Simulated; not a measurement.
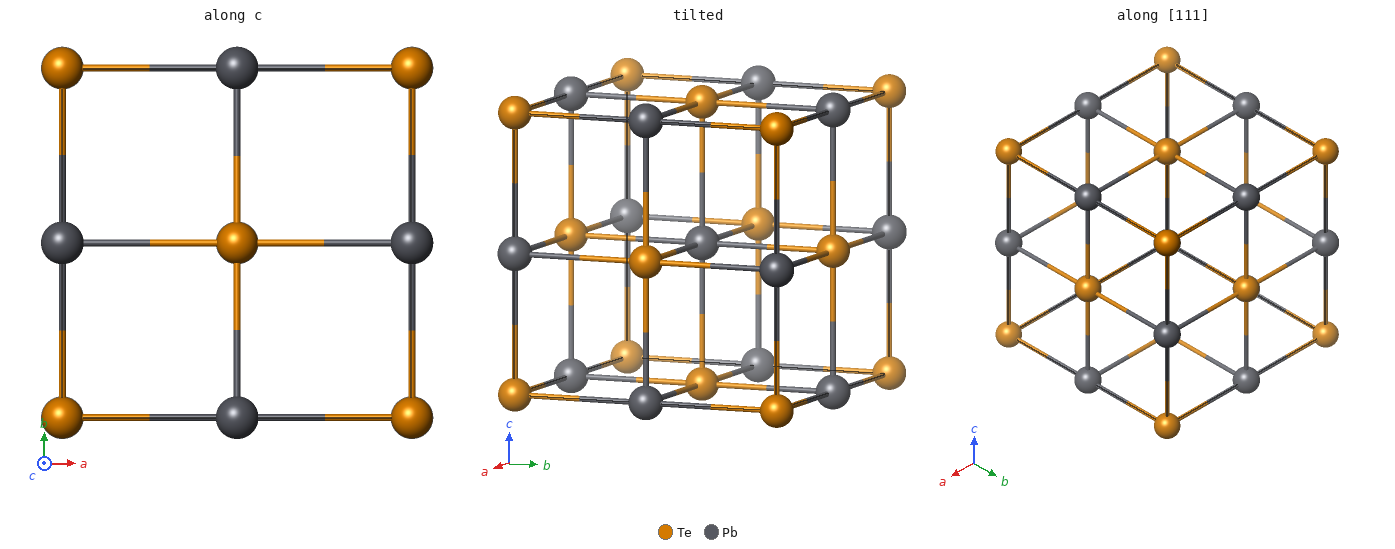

Ball-and-stick drawing of the structure, looking along the c axis, slightly off an axis and along [111]. The parallelepiped is the conventional unit cell.

Cell dimensions are a = 6.446 Å, b = 6.446 Å, c = 6.446 Å, α = 90.00°, β = 90.00°, γ = 90.00°.

Bond cut-offs: Pb–Te up to 3.69 Å (cut-off distances).

Determine the stoichiometry.

TePb. The cell holds 4 Te, 4 Pb, counting shared atoms by their share.

Lattice type?

Face-centred cubic.

What is the Hermann-Mauguin symbol of the space group?

Fm-3m (No. 225), with Te on 4a and Pb on 4b.

Which prototype does it follow?

Rock salt (NaCl type).

Describe the environment of the Pb atoms.

Six Te in an octahedral arrangement at about 3.2 Å.

Describe the bonded network.

The bonds build a three-dimensional framework.

Its origin is a structure listed in the Materials Project. Earlier steps of the study may have refined or changed the cell and positions. The program was used for an electronic-structure calculation on it.

Run time: a run of the calculation behind this (2 atoms in its input) took 1.2 s of wall time on 8 threads of Arm Neoverse V1, with a peak memory of 0.38 GiB. The host was shared with other jobs. The program was a development build.
